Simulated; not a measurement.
## Electronic structure of TiCo in real space

Input file:

```
crystal:
  lattice:
    - [2.9855872876, 0.0, 0.0]
    - [0.0, 2.9855872876, 0.0]
    - [0.0, 0.0, 3.0154431604]
  atoms:
    - { symbol: Ti, position: [0.0, 0.0, 0.0] }
    - { symbol: Co, position: [0.5, 0.5, 0.5], spin: 1.09 }
basis:
  ecutwfc: 420
kpoints:
  mp_grid: { grid: [18, 18, 18] }
hamiltonian:
  xc: pbe
scf:
  occupations: { method: gaussian, width: 0.1 }
output:
  forces: true
  stress: true
  eigenvalues: true
  populations: true
  write_density: true
  write_potential: true
  elf: true
  volumetric_format: npy
magnetization:
  spin_polarized: true
```

Run with:

```sh
dft run input.yaml --threads 1 --pin off --max-ram 2560MiB --backend cpu --events-out ev --progress --plain --runs-dir out
```

Below, planes, directions and counts refer to the conventional cell (a = 2.99 Å, b = 2.99 Å, c = 3.02 Å, α = 90.00°, β = 90.00°, γ = 90.00°).

Space group P4/mmm; a structure from a database of computed crystals, not necessarily the ambient phase; changed on purpose from its base cell (strain along c alone, the other axes held, atoms relaxed: +1.0 %); spin-polarised.

Theory: DFT PBE, scalar-relativistic, plane waves, PAW.

In a PAW calculation such maps are meaningful between the atoms, not at the nuclei.

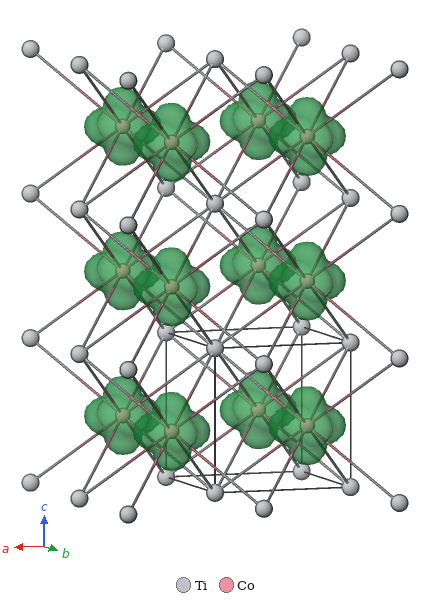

Figure 1. Isosurfaces of the spin density at +0.15 (green) and −0.15 e/Å³ (red), seen at an oblique angle. Sticks mark near contacts.

**Where is the spin, and how is it ordered?**

The spin density sits on Co: +1.0 μB in one cell of 2 atoms: parallel moments, as they must be, since the calculation's own cell holds one magnetic site. The cell of the calculation (2 atoms) carries 0.9 μB of net spin moment. Only one sign reaches the isovalue.

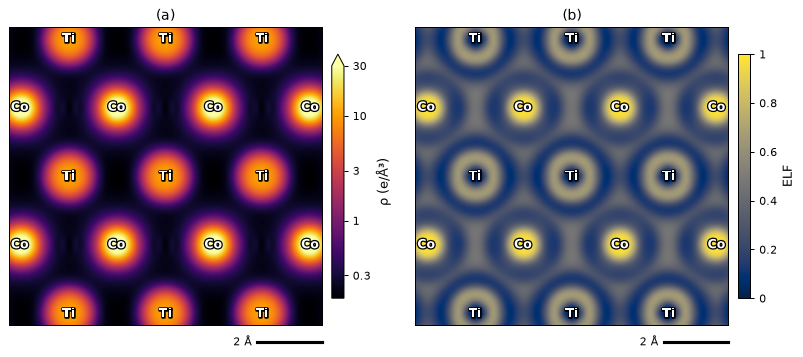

Figure 2. (a) valence pseudo-density; (b) electron localisation function on the (011̄) plane of the conventional cell.

**Describe what can be read from this map.**

- The section cuts through Ti and Co sites.
- Ti–Co (2.59 Å): ρ is about 0.28 e/Å³ halfway; the ELF is about 0.25 at the midpoint: no shared electron pair shows on this line.
- Between the atoms the lowest density in this plane is 0.18 e/Å³.
- The features right at Ti and Co lie inside the PAW spheres, where the map follows smoothed inner orbitals and isn't to be read closely.

**Does the calculation give a band gap?**

It has no gap at the Fermi level in this calculation.

The PBE single point behind this (2 atoms in its input) needed 59 s on one thread of Intel Xeon Platinum 8259CL (Skylake/Cascade Lake), with a peak memory of 0.79 GiB. The host was shared with other jobs. The program was a development build.
